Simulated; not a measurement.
VO2: several calculations on one system

Part 1: Relaxation

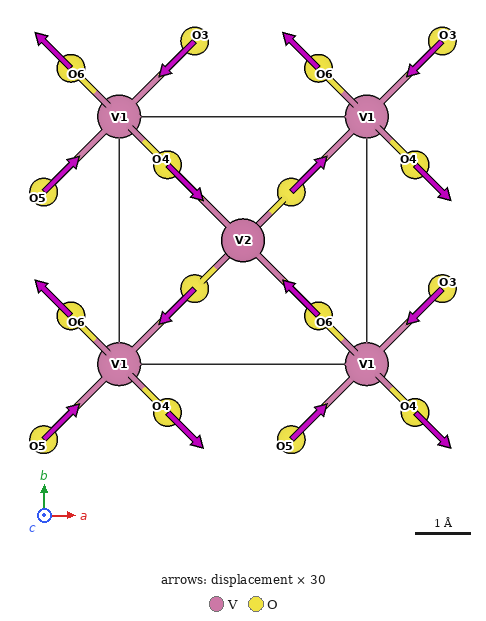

This is a relaxation of solid VO$_{2}$ (set up in P4_2/mnm). The starting structure is drawn; purple arrows show the displacements, 30 times their true length.

A ball-and-stick model of the cell of the calculation, seen along the c axis.

Case: the database's cell, atoms relaxed.

All numbers below come from DFT PBE, scalar-relativistic, plane waves, PAW. Settings: plane-wave cutoff 420 eV; k-point mesh 8 × 8 × 12; occupations gaussian; smearing width 0.1 eV; collinear spin; atoms relaxed in a fixed cell; force threshold 0.01 eV/Å; at most 40 steps.

Which element moves most?

Answer. Oxygen: up to 0.032 Å, against 0.000 Å for vanadium.

Describe the change and its energy.

Answer. The largest moves, 0.032 Å, are those of O3, O4, O5 and O6. O6 goes along [−1 1 0]. V stays in place. The cell doesn't change. Near-neighbour distances that change, for instance: V1–O3 1.954 → 1.922 Å, V1–O4 1.902 → 1.923 Å. The space group stays P4_2/mnm (No. 136). After 2 accepted moves (3 points after the start) the energy has fallen by 36.2 meV per cell of the calculation. The largest force component goes from 0.4 to 0.0078 eV/Å. 1 step only repeated the SCF at the same geometry.

Part 2: Relaxation

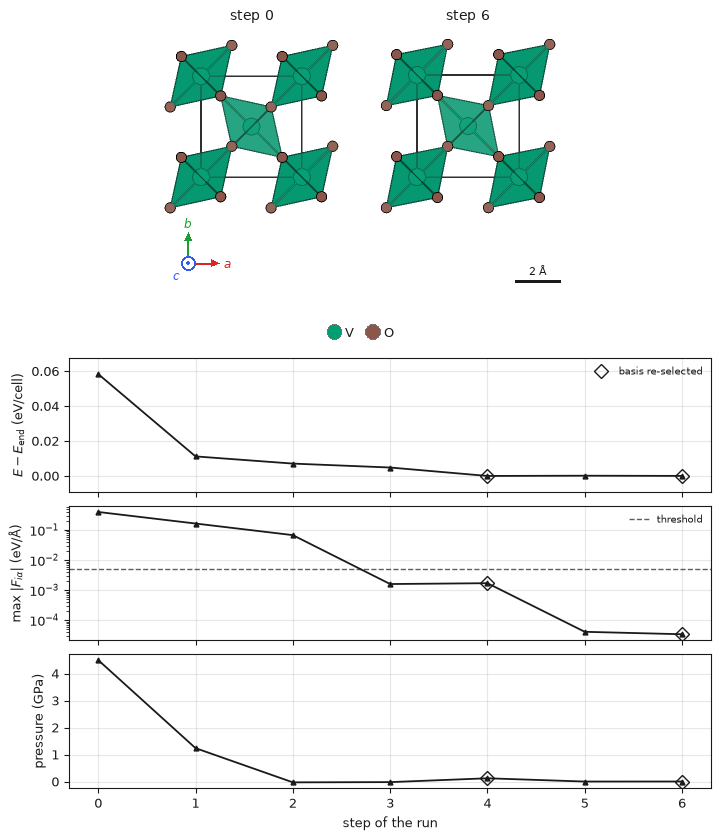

First and last geometry of a relaxation of a crystal of VO$_{2}$ (set up in P4_2/mnm), with the history of the run. A polyhedral model of the cell of the calculation, seen along the c axis.

Method: DFT PBE, scalar-relativistic, plane waves, PAW.

Input
```yaml
crystal:
  lattice:
    - [4.53, 0.0, 0.0]
    - [0.0, 4.53, 0.0]
    - [0.0, 0.0, 2.869]
  atoms:
    - { symbol: V, position: [0.0, 0.0, 0.0], spin: 0.91 }
    - { symbol: V, position: [0.5, 0.5, 0.5], spin: 0.91 }
    - { symbol: O, position: [0.305, 0.305, 0.0] }
    - { symbol: O, position: [0.195, 0.805, 0.5] }
    - { symbol: O, position: [0.695, 0.695, 0.0] }
    - { symbol: O, position: [0.805, 0.195, 0.5] }
basis:
  ecutwfc: 420
kpoints:
  mp_grid: { grid: [8, 8, 12] }
hamiltonian:
  xc: pbe
scf:
  occupations: { method: gaussian, width: 0.1 }
output:
  forces: true
  stress: true
  eigenvalues: true
  populations: true
magnetization:
  spin_polarized: true
relax:
  adjacent_minimum: "off"
  f_tol: 0.005
  max_steps: 80
  cell: { stress_tol: 0.05 }
```

Run as
```bash
dft run input.yaml --threads 1 --pin off --max-ram 2560MiB --backend cpu --events-out ev --progress --plain --runs-dir out
```

### Did the run converge, and what did it change?

It converged. The largest moves relative to the cell, 0.032 Å, are those of O3, O4, O5 and O6. O6 goes along [−1 1 0]. V stays in place. Cell: a = b 4.530 → 4.584 Å (+1.2 %), c 2.869 → 2.838 Å (−1.1 %). Volume +1.3 %. Near-neighbour distances that change, for instance: V1–V1 2.869 → 2.838 Å, V1–O4 1.902 → 1.922 Å, V1–O3 1.954 → 1.945 Å. Bond angles that change, for instance: O4–V1–O4 97.9° → 95.2°, V2–O3–V2 97.9° → 95.2°, O4–V1–O6 82.1° → 84.8°. The space group stays P4_2/mnm (No. 136). Over 4 accepted moves (6 points after the start) the energy falls by 58.4 meV per cell of the calculation. The largest force component goes from 0.4 to under 0.0001 eV/Å. The pressure goes from 4.50 to 0.01 GPa. The SCF was repeated twice at an unchanged geometry on a basis and grid sized afresh for the cell, which shifted the energy by 4.8 meV per cell of the calculation at most.

Part 3: A change

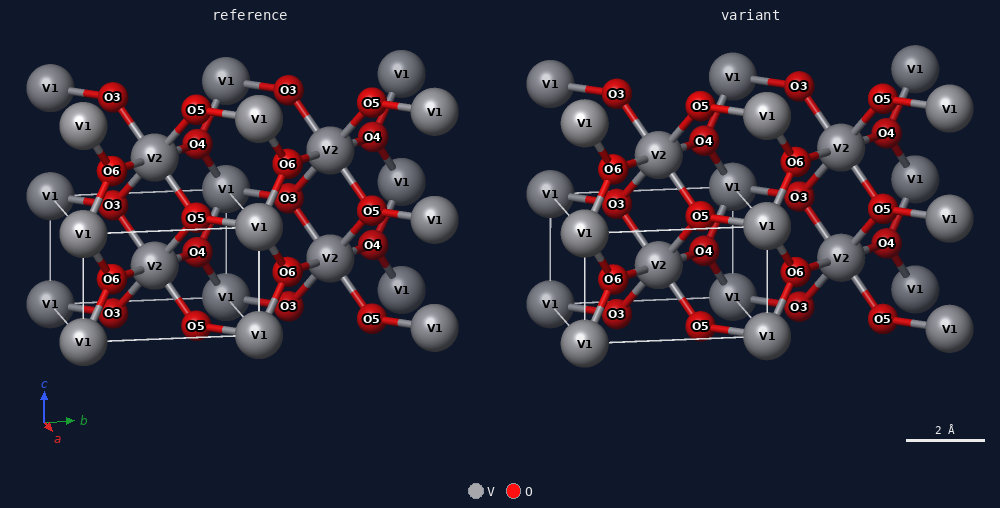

Left: solid VO2 (set up in P4_2/mnm). Right: the same structure after one change, at the same scale. A ball-and-stick model of the cell of the calculation, repeated 1 × 2 × 2 with one cell outlined, seen slightly off an axis.

Theory: DFT PBE, scalar-relativistic, plane waves, PAW. Set-up: plane-wave cutoff 420 eV; k-point mesh 8 × 8 × 12; occupations gaussian; smearing width 0.1 eV; collinear spin.

Which change leads from the left to the right?

The volume is changed by +10.0 %. The cell's shape and the atoms are relaxed at that volume.

How do the computed properties respond?

The volume changes by +10.0 %, with a = b 4.584 → 4.761 Å (+3.9 %), c 2.838 → 2.893 Å (+1.9 %). The largest moves relative to the cell, 0.046 Å, are those of O3, O4, O5 and O6. O3 goes along [1 1 0]. V stays in place. Some distances before and after: O–V 1.945 → 2.066 Å, O–V 1.922 → 1.945 Å. The space group stays P4_2/mnm (No. 136). The energy rises by 55.7 meV per atom. Pressure: 0.0 GPa before, −15.6 GPa after. The absolute magnetisation per cell goes from 2.43 to 2.60 μB (net moment 2.00 and 2.00 μB).

Cost: 4 timed runs behind this (inputs of 6 atoms) needed 87 s to 3.7 min of wall time each, on one thread of Intel Xeon Platinum 8488C (Sapphire Rapids). Of these: PBE relaxation, 87 s; PBE cell relaxation, 3.2 min; PBE fixed-volume relaxation, 3.7 min. This isn't a like-for-like benchmark. The hosts were shared, so the times are rough. The program was a development build.
